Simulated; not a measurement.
# Mg₈HO₈ (charge +1): geometry relaxation (part 2 of 2)

Continued. System: Mg₈HO₈ (defect cell, 17 atoms in the cell, total charge +1). Method: DFT PBE, scalar-relativistic, plane waves, PAW, PAW set soft_1, no spin polarisation; cutoff 420 eV, 3×3×3 k-mesh, Gaussian smearing of 0.02 eV. The structure derives from an entry of the Crystallography Open Database. It belongs to a series of runs on one base structure; here: end point A relaxed.

Geometry of the input (Å; fractional positions):
```
0.0000  4.2202  4.2202
4.2202  0.0000  4.2202
4.2202  4.2202  0.0000
Mg 0.0000  0.0000  0.0000
O  0.2500  0.2500  0.2500
Mg 0.0000  -0.0000  0.5000
O  0.2500  0.2500  0.7500
Mg 0.0000  0.5000  -0.0000
O  0.2500  0.7500  0.2500
Mg 0.0000  0.5000  0.5000
O  0.2500  0.7500  0.7500
Mg 0.5000  0.0000  -0.0000
O  0.7500  0.2500  0.2500
Mg 0.5000  0.0000  0.5000
O  0.7500  0.2500  0.7500
Mg 0.5000  0.5000  -0.0000
O  0.7500  0.7500  0.2500
Mg 0.5000  0.5000  0.5000
O  0.7500  0.7500  0.7500
H  0.1372  0.1151  0.1246
```

### Output, continued
```
  k-point 0: bands = ["-64.2358", "-64.2285", "-64.2283", "-64.1421", "-64.1378", "-64.1377", "-63.6174", "-63.5990", "-31.1260", "-31.0566", "-31.0565", "-30.9940", "-30.9770", "-30.9769", "-30.9621", "-30.9620", "-30.9595", "-30.9431", "-30.9230", "-30.9229", "-30.8942", "-30.8937", "-30.8937", "-30.8751", "-30.8751", "-30.8703", "-30.3886", "-30.3806", "-30.3806", "-30.3666", "-30.3645", "-30.3645", "-11.7098", "-8.8813", "-7.9949", "-7.5991", "-7.5917", "-7.5916", "-7.3726", "-7.3725", "0.3054", "3.1265", "3.1265", "3.7208", "3.8418", "3.9683", "3.9683", "5.4716", "6.1766", "6.1766", "6.8539", "6.9202", "6.9203", "6.9892", "7.0016", "7.0016", "7.6268", "7.6269", "7.6867", "7.7406", "7.7407", "8.0704", "8.1233", "8.1233", "12.3353", "14.5925", "15.9402", "16.1162", "16.1163", "16.6218", "17.3365", "17.3367", "17.7459", "17.7464", "18.2543", "19.7414", "20.4250", "20.4251", "20.8661", "20.9645", "21.1545"]
  k-point 1: bands = ["-64.2353", "-64.2290", "-64.2284", "-64.1413", "-64.1386", "-64.1377", "-63.6174", "-63.5990", "-31.1162", "-31.0639", "-31.0541", "-30.9870", "-30.9746", "-30.9736", "-30.9663", "-30.9599", "-30.9525", "-30.9456", "-30.9292", "-30.9246", "-30.8972", "-30.8906", "-30.8897", "-30.8807", "-30.8787", "-30.8738", "-30.3891", "-30.3817", "-30.3809", "-30.3671", "-30.3656", "-30.3648", "-11.6915", "-8.7333", "-8.0242", "-7.8176", "-7.5533", "-7.5487", "-7.4351", "-7.4304", "0.4294", "3.4520", "3.7727", "4.0497", "4.1991", "4.3274", "4.5232", "5.3285", "5.8763", "6.2612", "6.2622", "6.4330", "6.5873", "6.7240", "6.8305", "6.8946", "6.9854", "7.0553", "7.1075", "7.4505", "7.7389", "7.7518", "7.9345", "7.9721", "13.5698", "15.1613", "16.3605", "17.0243", "17.1388", "17.3540", "17.8061", "17.9550", "18.3558", "18.7356", "19.0245", "19.5925", "20.1185", "20.1221", "20.4929", "20.7546", "20.9218"]
  k-point 2: bands = ["-64.2358", "-64.2285", "-64.2283", "-64.1421", "-64.1378", "-64.1377", "-63.6174", "-63.5990", "-31.1236", "-31.0553", "-31.0551", "-30.9855", "-30.9743", "-30.9742", "-30.9642", "-30.9568", "-30.9567", "-30.9421", "-30.9275", "-30.9274", "-30.8984", "-30.8961", "-30.8961", "-30.8770", "-30.8770", "-30.8713", "-30.3900", "-30.3809", "-30.3809", "-30.3678", "-30.3648", "-30.3648", "-11.6890", "-8.7310", "-8.0468", "-7.8184", "-7.5483", "-7.5482", "-7.4311", "-7.4311", "0.6192", "3.4659", "3.4659", "4.1923", "4.2070", "4.2070", "4.4694", "4.9850", "6.1551", "6.2565", "6.2566", "6.5096", "6.5097", "6.7226", "6.8656", "6.8656", "7.0758", "7.0759", "7.1495", "7.4996", "7.7180", "7.7181", "7.9710", "7.9710", "13.8143", "15.4431", "15.9953", "17.1702", "17.1703", "17.4143", "17.9863", "17.9863", "18.3871", "18.6007", "18.6009", "19.4593", "20.0715", "20.0716", "20.4640", "20.7610", "20.8959"]
  k-point 13: bands = ["-64.2349", "-64.2292", "-64.2284", "-64.1405", "-64.1393", "-64.1377", "-63.6174", "-63.5990", "-31.1095", "-31.0684", "-31.0532", "-30.9819", "-30.9737", "-30.9712", "-30.9632", "-30.9597", "-30.9488", "-30.9469", "-30.9395", "-30.9230", "-30.8938", "-30.8927", "-30.8898", "-30.8821", "-30.8808", "-30.8781", "-30.3896", "-30.3818", "-30.3816", "-30.3674", "-30.3658", "-30.3655", "-11.6802", "-8.5873", "-8.0178", "-7.9598", "-7.6465", "-7.5977", "-7.4448", "-7.3802", "0.5434", "3.9174", "4.0578", "4.4032", "4.8095", "4.8354", "5.0044", "5.1020", "5.3780", "5.5519", "5.8579", "5.9093", "6.3403", "6.4311", "6.6848", "6.8734", "6.9770", "7.1710", "7.1873", "7.2454", "7.3131", "7.4376", "7.6390", "7.8418", "14.5925", "16.0496", "16.3267", "17.3698", "17.9036", "18.0762", "18.3987", "18.5918", "18.8160", "19.0508", "19.3974", "19.6412", "19.8684", "20.0167", "20.0992", "20.1815", "20.3982"]
--- Relaxed structure (13 steps of the walk, 12 accepted, 0 SCFs on fresh bases) ---
  F+E_penalty+E_count = -19977.43071971 eV   max|allowed force component| = 1.518e-3 eV/Å
  atoms:
    - { symbol: Mg, position: [-0.018919224915213837, 0.016761869045878047, -0.019649758386926074] }
    - { symbol: O, position: [0.24803170263498067, 0.25357046643283054, 0.24730469587235016] }
    - { symbol: Mg, position: [-0.01892971615993035, 0.01677205639969746, 0.5218968320182226] }
    - { symbol: O, position: [0.2480355185987813, 0.25357186783846836, 0.7511613040044529] }
    - { symbol: Mg, position: [-0.0005705643367635016, 0.5032352545786242, -0.0012951693323727254] }
    - { symbol: O, position: [0.2478890730862482, 0.7578995963535449, 0.2471455854554383] }
    - { symbol: Mg, position: [-0.009868566062955664, 0.5090695579890201, 0.5004409958172611] }
    - { symbol: O, position: [0.2449470260930598, 0.759636589246425, 0.7477456102166139] }
    - { symbol: Mg, position: [0.522647794316185, 0.016791122967765748, -0.019679982651980787] }
    - { symbol: O, position: [0.751877861877605, 0.2535701416297739, 0.24731451952430572] }
    - { symbol: Mg, position: [0.4975633816919786, 0.008871427894528938, 0.49682282631452096] }
    - { symbol: O, position: [0.744443293506477, 0.268258477900149, 0.7436940972433035] }
    - { symbol: Mg, position: [0.5011760108765884, 0.5090742270654647, -0.01060329257980891] }
    - { symbol: O, position: [0.7484788698354392, 0.7596357255966522, 0.2442143557585167] }
    - { symbol: Mg, position: [0.5011753384535558, 0.5090748813384254, 0.5004352966433132] }
    - { symbol: O, position: [0.748480175273175, 0.7596367985955897, 0.7477474730628705] }
    - { symbol: H, position: [0.18069212523079062, -0.04035346087283864, 0.17989491101991884] }
```

### Trajectory as extended XYZ (Å, eV, eV/Å), 6 of the 13 frames kept, from step=1 to step=13
```
17
Lattice="0.0000 4.2202 4.2202 4.2202 0.0000 4.2202 4.2202 4.2202 0.0000" Properties=species:S:1:pos:R:3:forces:R:3 step=1 energy=-19975.40988
Mg    0.0000    0.0000    0.0000   -1.2789  -1.4724  -1.3861
O     2.1101    2.1101    2.1101   -0.5572  -0.4981  -0.5236
Mg    2.1101    2.1101    0.0000    1.4916   1.2962  -1.4171
O     4.2202    4.2202    2.1101    0.4871   0.5446  -0.5083
Mg    2.1101    0.0000    2.1101    1.2888  -1.3007   1.1872
O     4.2202    2.1101    4.2202    0.5932  -0.5889   0.6324
Mg    4.2202    2.1101    2.1101    0.7202  -0.7112  -0.7736
O     6.3303    4.2202    4.2202    0.0039  -0.0042  -0.0023
Mg    0.0000    2.1101    2.1101   -1.6065   1.5926   1.6884
O     2.1101    4.2202    4.2202   -0.4111   0.4140   0.3946
Mg    2.1101    4.2202    2.1101   -0.6957   0.7045  -0.6205
O     4.2202    6.3303    4.2202   -0.0032   0.0029  -0.0056
Mg    2.1101    2.1101    4.2202   -0.7643  -0.6267   0.7114
O     4.2202    4.2202    6.3303   -0.0018  -0.0061   0.0033
Mg    4.2202    4.2202    4.2202    0.6258   0.7633   0.7015
O     6.3303    6.3303    6.3303    0.0060   0.0017   0.0035
H     1.0114    1.1046    1.0644    0.1019  -0.1117  -0.0851
17
Lattice="0.0000 4.2202 4.2202 4.2202 0.0000 4.2202 4.2202 4.2202 0.0000" Properties=species:S:1:pos:R:3:forces:R:3 step=3 energy=-19976.10507
Mg   -0.0469   -0.0623   -0.0551    0.0551   0.0455   0.0628
O     2.0643    2.0739    2.0700   -0.0335  -0.0713  -0.0581
Mg    2.1735    2.1580   -0.0572   -0.0405  -0.0507   0.0569
O     4.2550    4.2645    2.0720    0.0535   0.0138  -0.0419
Mg    2.1593   -0.0502    2.1513   -0.0910   0.0901  -0.0819
O     4.2682    2.0627    4.2743    0.1940  -0.1953   0.1773
Mg    4.2374    2.0927    2.0942    0.0074  -0.0027  -0.0414
O     6.3312    4.2197    4.2173    0.0008  -0.0010   0.0020
Mg   -0.0668    2.1758    2.1833    0.0197  -0.0213  -0.0009
O     2.0840    4.2469    4.2435    0.0706  -0.0739  -0.0536
Mg    2.0903    4.2397    2.0884    0.0402  -0.0360   0.0623
O     4.2256    6.3253    4.2297   -0.0299   0.0292  -0.0335
Mg    2.0925    2.0890    4.2392   -0.0165   0.0443  -0.0156
O     4.2203    4.2267    6.3283   -0.0140  -0.0209   0.0182
Mg    4.2414    4.2379    4.2395   -0.0468   0.0134  -0.0228
O     6.3234    6.3298    6.3275    0.0230   0.0156   0.0206
H     1.0011    1.1168    1.0605   -0.1920   0.2214  -0.0505
17
Lattice="0.0000 4.2202 4.2202 4.2202 0.0000 4.2202 4.2202 4.2202 0.0000" Properties=species:S:1:pos:R:3:forces:R:3 step=6 energy=-19976.57582
Mg   -0.0303   -0.0905   -0.0454    0.0394  -0.1278   0.1311
O     2.0642    2.0707    2.0654    0.2884   0.1202   0.2502
Mg    2.2047    2.1441   -0.0535    0.1488  -0.0299   0.1255
O     4.2510    4.2551    2.0757   -0.1355  -0.3254   0.2656
Mg    2.1323   -0.0260    2.1190   -0.1898   0.1994  -0.0940
O     4.3426    1.9894    4.3510    0.8222  -0.7932   0.9635
Mg    4.2492    2.0805    2.0868   -0.1351   0.1278  -0.1443
O     6.3349    4.2163    4.2149    0.0039   0.0013   0.0081
Mg   -0.0786    2.1844    2.2300    0.1028  -0.1000   0.2094
O     2.1240    4.2058    4.2097    0.2081  -0.2260  -0.0492
Mg    2.1010    4.2285    2.0983    0.1846  -0.1991   0.0549
O     4.2320    6.3190    4.2374    0.0325  -0.0327   0.0469
Mg    2.0942    2.0849    4.2427   -0.1286   0.0082  -0.1293
O     4.2152    4.2224    6.3354    0.0334   0.0385  -0.0026
Mg    4.2441    4.2345    4.2420   -0.0104   0.1192  -0.1239
O     6.3273    6.3342    6.3338   -0.0372  -0.0383  -0.0066
H     0.8460    1.2939    0.9637   -1.2274   1.2575  -1.5054
17
Lattice="0.0000 4.2202 4.2202 4.2202 0.0000 4.2202 4.2202 4.2202 0.0000" Properties=species:S:1:pos:R:3:forces:R:3 step=8 energy=-19976.92481 accepted=F
Mg   -0.0192   -0.1296   -0.0218    0.0675  -0.1033   0.0664
O     2.1001    2.0838    2.0974    0.2389   0.0987   0.2576
Mg    2.2505    2.1371   -0.0353    0.0812  -0.0907   0.1144
O     4.2366    4.2109    2.1131   -0.0571  -0.1699   0.1900
Mg    2.1046    0.0017    2.1045   -0.0001   0.0179  -0.0166
O     4.3672    1.9682    4.3760   -4.7666   4.4475  -5.1799
Mg    4.2505    2.0766    2.0822   -0.0434   0.0253   0.0713
O     6.3475    4.2059    4.2226    0.0196  -0.0223   0.0387
Mg   -0.0585    2.1632    2.2748    0.2166  -0.1921  -0.0371
O     2.1432    4.1838    4.2212    0.0384  -0.0376   0.0365
Mg    2.1312    4.1947    2.1232    0.0126  -0.0334   0.0336
O     4.2501    6.3013    4.2557    0.0278  -0.0288   0.0234
Mg    2.0891    2.0735    4.2472    0.0453   0.0251  -0.0285
O     4.2236    4.2116    6.3512    0.0431  -0.0283   0.0170
Mg    4.2544    4.2362    4.2479   -0.0233  -0.0418  -0.0091
O     6.3387    6.3237    6.3479    0.0299  -0.0435   0.0214
H     0.6444    1.5045    0.6993    4.0696  -3.8228   4.4012
17
Lattice="0.0000 4.2202 4.2202 4.2202 0.0000 4.2202 4.2202 4.2202 0.0000" Properties=species:S:1:pos:R:3:forces:R:3 step=11 energy=-19977.43056
Mg   -0.0113   -0.1627   -0.0089    0.0002   0.0306   0.0021
O     2.1126    2.0897    2.1156    0.0069   0.0060   0.0070
Mg    2.2744    2.1218   -0.0094   -0.0344   0.0001   0.0024
O     4.2405    4.2173    2.1163   -0.0051  -0.0050   0.0053
Mg    2.1186   -0.0085    2.1214   -0.0023   0.0031  -0.0025
O     4.2422    2.0880    4.2441   -0.0267   0.0278  -0.0223
Mg    4.2602    2.0703    2.1055    0.0018  -0.0017   0.0248
O     6.3614    4.1893    4.2391    0.0013  -0.0004  -0.0005
Mg   -0.0127    2.1227    2.2794    0.0018  -0.0012  -0.0377
O     2.1147    4.2159    4.2428    0.0017  -0.0014  -0.0039
Mg    2.1336    4.1967    2.1361    0.0048  -0.0043   0.0041
O     4.2706    6.2805    4.2742    0.0037  -0.0036   0.0028
Mg    2.1031    2.0705    4.2630    0.0238  -0.0026   0.0022
O     4.2364    4.1892    6.3643   -0.0007  -0.0006   0.0015
Mg    4.2601    4.2273    4.2631    0.0020  -0.0238   0.0015
O     6.3614    6.3141    6.3643    0.0011   0.0010   0.0011
H     0.5882    1.5249    0.5959    0.0200  -0.0240   0.0121
17
Lattice="0.0000 4.2202 4.2202 4.2202 0.0000 4.2202 4.2202 4.2202 0.0000" Properties=species:S:1:pos:R:3:forces:R:3 step=13 energy=-19977.43072
Mg   -0.0122   -0.1628   -0.0091   -0.0005  -0.0015  -0.0003
O     2.1138    2.0904    2.1169   -0.0007   0.0001  -0.0002
Mg    2.2733    2.1226   -0.0091    0.0015   0.0007  -0.0005
O     4.2402    4.2168    2.1169    0.0002   0.0009  -0.0001
Mg    2.1183   -0.0079    2.1213    0.0004  -0.0003   0.0007
O     4.2415    2.0891    4.2446   -0.0006   0.0005  -0.0009
Mg    4.2603    2.0703    2.1067    0.0009  -0.0010  -0.0002
O     6.3615    4.1894    4.2395   -0.0002   0.0004  -0.0006
Mg   -0.0122    2.1226    2.2765   -0.0008   0.0008   0.0011
O     2.1138    4.2168    4.2432   -0.0004   0.0006   0.0007
Mg    2.1341    4.1965    2.1373   -0.0007   0.0005  -0.0013
O     4.2706    6.2802    4.2738   -0.0001  -0.0002  -0.0005
Mg    2.1036    2.0703    4.2635   -0.0003  -0.0012   0.0009
O     4.2364    4.1894    6.3645   -0.0005   0.0002   0.0001
Mg    4.2603    4.2270    4.2635    0.0011   0.0002   0.0009
O     6.3615    6.3144    6.3646    0.0000   0.0005   0.0000
H     0.5889    1.5217    0.5923    0.0008  -0.0013   0.0004
```

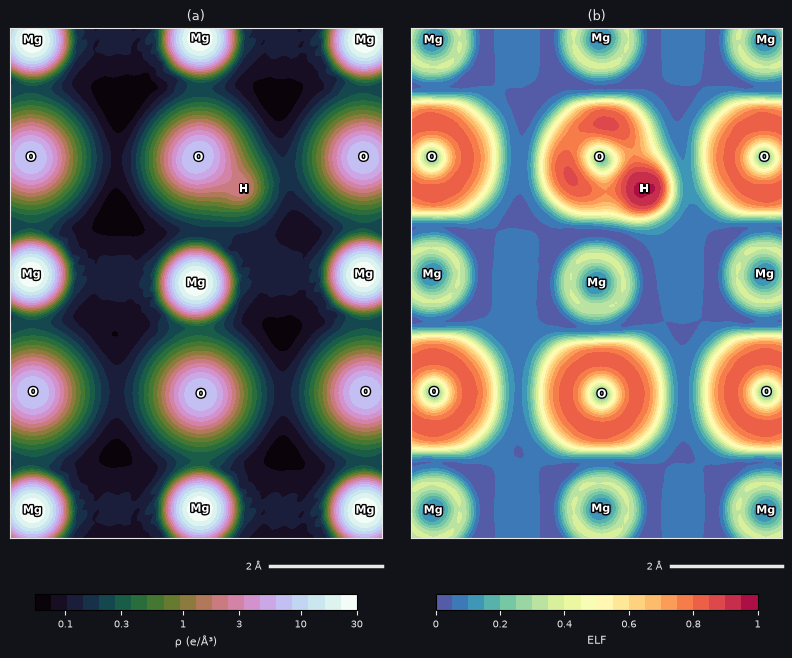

Fig. 1: (a) valence charge density (pseudo); (b) electron localisation function on the (101̄) plane of the calculation cell. The section cuts through Mg, O and H sites. O–H (0.98 Å): the density is about 3.4 e/Å³ at the midpoint; the ELF climbs to about 0.95 towards the hydrogen, as it does in any bond to H; a covalent bond by its length. Mg–O (2.00 Å): ρ at the midpoint is about 0.42 e/Å³; the ELF is about 0.35 at the midpoint. Mg–O (2.05 Å): ρ at the midpoint is about 0.37 e/Å³; the ELF is about 0.35 at the midpoint. Mg–O (2.10 Å): ρ at the midpoint is about 0.33 e/Å³; the ELF is about 0.35 at the midpoint. Mg–O (2.12 Å): ρ at the midpoint is about 0.32 e/Å³; the ELF is about 0.35 at the midpoint. Away from the nuclei the density in this plane falls to 0.06 e/Å³ at its lowest. The plotted fields are those of the smooth pseudo-waves, so they aren't physical inside the PAW spheres.

### Key numbers

```tsv
quantity	value
outcome	converged
electrons treated	128
free energy	−19977.4307 eV
Fermi energy	10.229 eV
gap on the k-point mesh	4.21 eV
final volume	150.32 Å³
largest force (length of the vector) at the end	0.002 eV/Å
wall time	1.9 min (CPU time 3.7 min)
peak memory	0.53 GiB
```

### Remarks

The cell is charged and computed with a neutralising background, so its energy and pressure depend on the cell and aren't those of a real crystal.
